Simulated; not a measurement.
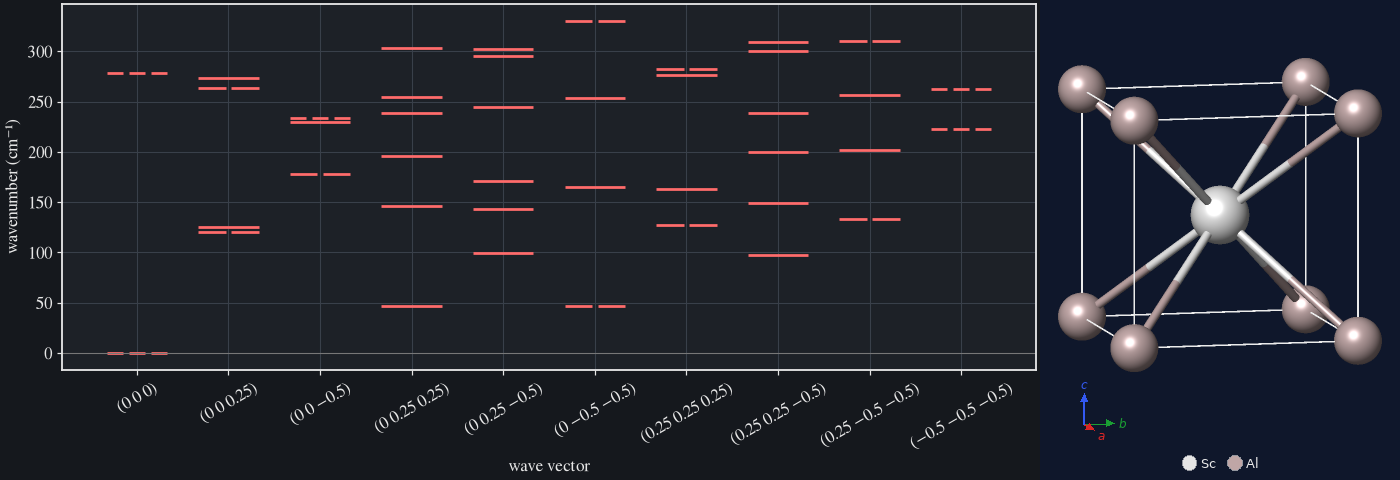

Figure. Phonon frequencies at several wave vectors (in fractions of the reciprocal vectors of the given cell) for ScAl, space group Pm-3m (No. 221). Imaginary frequencies are drawn as negative. The cell is drawn beside the plot.

No frequency is imaginary, so the structure is stable to these displacements at the wave vectors computed. The highest mode among the wave vectors computed lies at 330.5 cm⁻¹, at (0 −0.5 −0.5).

Computed with an electronic-structure code: harmonic phonon frequencies at the irreducible points of a q mesh with atoms at rest in the given cell, q in fractions of the reciprocal cell vectors, no long-range term at q = 0, imaginary frequencies are negative, the first points where there are many; plane waves with PAW datasets. Level: PBE, no spin polarisation.

| setting | value |
| --- | --- |
| wave cutoff | 420 eV |
| k mesh | 16×16×16 |
| occupations | Fermi–Dirac |
| smearing width | 0.15 eV |
| pressure | 0 GPa |
| phonon method | linear response |
| q mesh | 4×4×4 |

Structure:
```yaml
crystal:
  lattice:
    - [3.38281, 0.00000, 0.00000]
    - [0.00000, 3.38281, 0.00000]
    - [0.00000, 0.00000, 3.38281]
  atoms:
    - { symbol: Sc, position: [0.50000, 0.50000, 0.50000] }
    - { symbol: Al, position: [0.00000, 0.00000, 0.00000] }
```

Caveats: metal sensitive to the k mesh.

Cost: the PBE phonon run behind this took 29 min (wall time) on one thread of Arm Neoverse V2, with a peak memory of 2 GiB. Launch command: `dft run input.yaml --threads 1 --pin off --max-ram 2560MiB --backend cpu --events-out ev --progress --plain --runs-dir out`. The host was shared, and the program was a development build.
